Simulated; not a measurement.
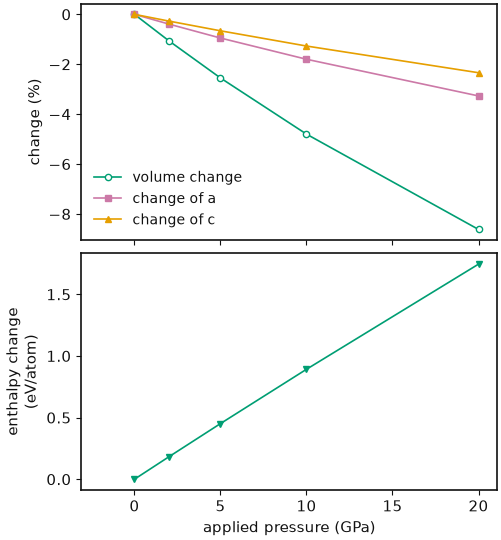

The figure shows the volume change, change of a, change of c and enthalpy change against applied pressure for TaSi₂, space group P6_422 (No. 181).

The given structure:
```
CELL_PARAMETERS angstrom
4.80500 0.00000 0.00000
-2.40250 4.16130 0.00000
0.00000 0.00000 6.59860
ATOMIC_POSITIONS crystal
Ta 0.50000 0.00000 0.00000
Ta 0.50000 0.50000 0.66667
Ta 0.00000 0.50000 0.33333
Si 0.15890 0.31780 0.00000
Si 0.84110 0.15890 0.66667
Si 0.68220 0.84110 0.33333
Si 0.84110 0.68220 0.00000
Si 0.15890 0.84110 0.66667
Si 0.31780 0.15890 0.33333
```

Method: volume, enthalpy and cell of a crystal along a series of hydrostatic pressures at zero temperature, keeping its symmetry; changes are against the given cell; the k mesh follows the cell and the gap; plane waves with PAW datasets, Γ-centred k mesh; energies extrapolated to zero smearing. Level: PBE, no spin polarisation.

wave cutoff 420 eV; occupations Gaussian; k mesh at zero pressure 9×9×6; smearing width at zero pressure 0.1 eV.

The change of b equals the change of a.

The point at applied pressure −2 GPa is left out of the plot. What does the calculation give there?

| applied pressure (GPa) | volume change (%) | change of a (%) | change of c (%) | enthalpy change (eV/atom) |
| --- | --- | --- | --- | --- |
| −2 | 1.15 | 0.43 | 0.29 | −0.18 |

Timing: 6 timed runs behind this (inputs of 9 atoms) took 52 to 88 s of wall time each (median 56 s), on 2 threads of AMD EPYC 7R43 (Zen 3), where recorded. For example: PBE cell relaxation, 88 s. Launch command of the longest: `dft run input.yaml --threads 2 --pin off --max-ram 5120MiB --backend cpu --events-out ev --progress --plain --runs-dir out`. Some hosts were shared with other jobs. The program was a development build.
